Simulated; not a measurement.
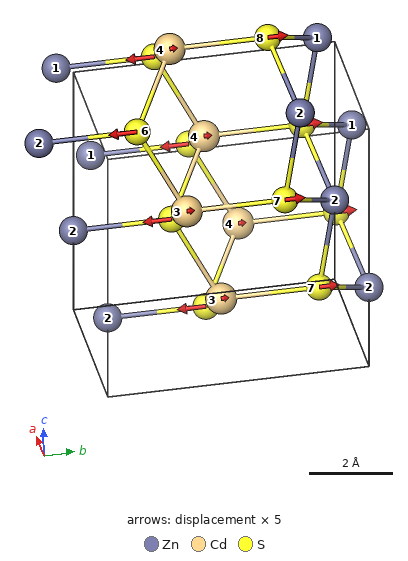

A relaxation of crystalline ZnCdS$_{2}$ (set up in P3m1). The starting structure is drawn; red arrows show the displacements (the part carried along by the change of the cell is left out), 5 times their true length.

The picture is a ball-and-stick view of the cell of the calculation, repeated 2 × 1 × 1 with one cell outlined, seen from a free direction.

Case: 2 of 4 Zn sites taken by Cd, cell and atoms relaxed.

All numbers below come from DFT r2SCAN, scalar-relativistic, plane waves, PAW. (plane-wave cutoff 500 eV; k-point mesh 8 × 4 × 4; occupations gaussian; smearing width 0.02 eV; no spin polarisation; cell and atoms relaxed; force threshold 0.015 eV/Å; at most 60 steps)

Describe the change and its energy.

Answer. The largest moves relative to the cell, 0.15 Å, are those of S atoms. Largest moves by element: S 0.15 Å, Cd 0.04 Å. Zn stays in place. The volume changes by +0.1 %, with a 3.985 → 3.965 Å (−0.5 %), b 6.506 → 6.576 Å (+1.1 %), c 6.902 → 6.867 Å (−0.5 %). Near-neighbour distances that change, for instance: S–Zn 2.444 → 2.326 Å, Cd–S 2.444 → 2.533 Å, Cd–S 2.439 → 2.501 Å, S–Zn 2.439 → 2.397 Å. Bond angles that change, for instance: Cd–S–Cd 109.6° → 104.9°, S–Cd–S 109.6° → 104.9°, S–Cd–S 109.4° → 113.7°. The space group stays P3m1 (No. 156). The energy falls by 0.360 eV per cell of the calculation in 4 accepted moves (5 points after the start). The largest force component goes from 1.4 to 0.0052 eV/Å. The pressure goes from 1.16 to 0.01 GPa. At 1 point the geometry stayed and the basis and grid were re-selected for the new cell (energy shift of less than 0.05 meV per cell of the calculation at most each time). The run took 4.2 min on 1 thread of Intel(R) Xeon(R) 6975P-C (Granite Rapids), on a shared host, peak memory 0.97 GiB.
